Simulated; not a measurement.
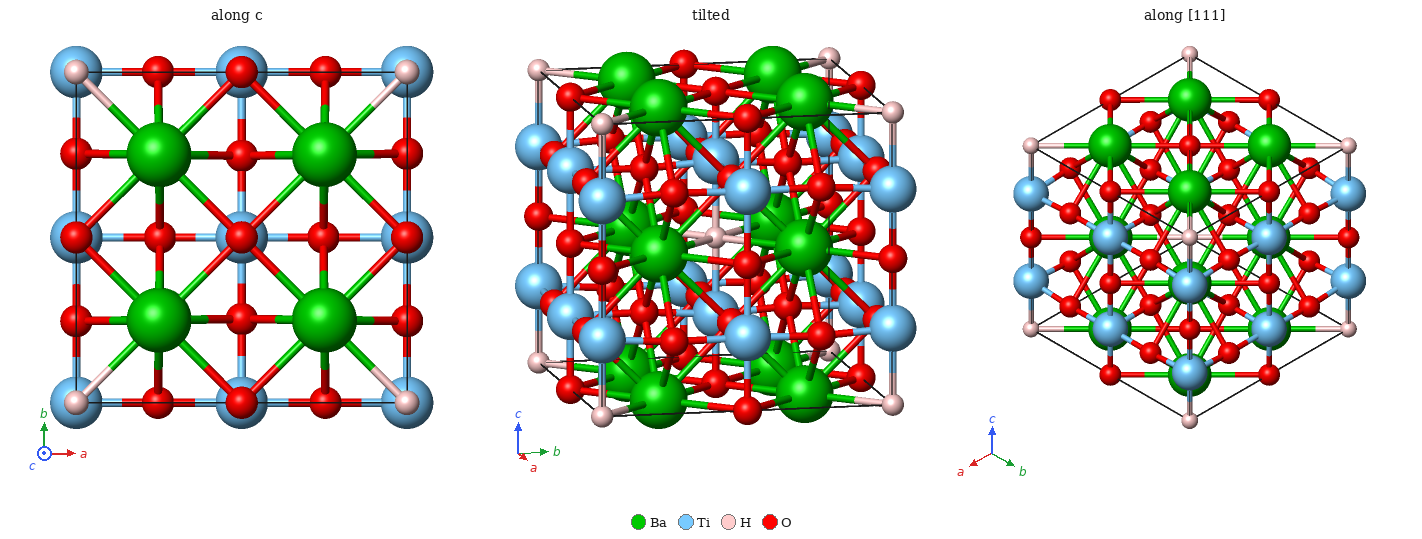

The crystal in a ball-and-stick representation, seen along the c axis, slightly off an axis and along [111]. The conventional unit cell is drawn as a box.

Bonding distances used: Ba–H up to 3.30 Å, Ba–O up to 3.53 Å, H–Ti up to 2.58 Å, O–Ti up to 2.50 Å (cut-off distances).

The composition is Ba4Ti4HO11.

Q: How is H coordinated?

A: Each H has four Ba and two Ti in a distorted octahedral arrangement.

Q: Give the coordination environment of Ba.

A: Each Ba has eleven O and one H in a cuboctahedral arrangement.

Q: Describe the bonded network.

A: The bonds build a three-dimensional framework.

It derives from a structure as deposited in the Crystallography Open Database, repeated into a supercell with a point defect put in. The atoms were relaxed in a fixed cell with DFT, PBE, plane-wave PAW, scalar-relativistic.

Time and hardware: the run behind this (20 atoms in its input) took 2.1 min of wall time on one thread of Arm Neoverse V2, with a peak memory of 0.8 GiB. The host was shared with other jobs. The program was a development build.
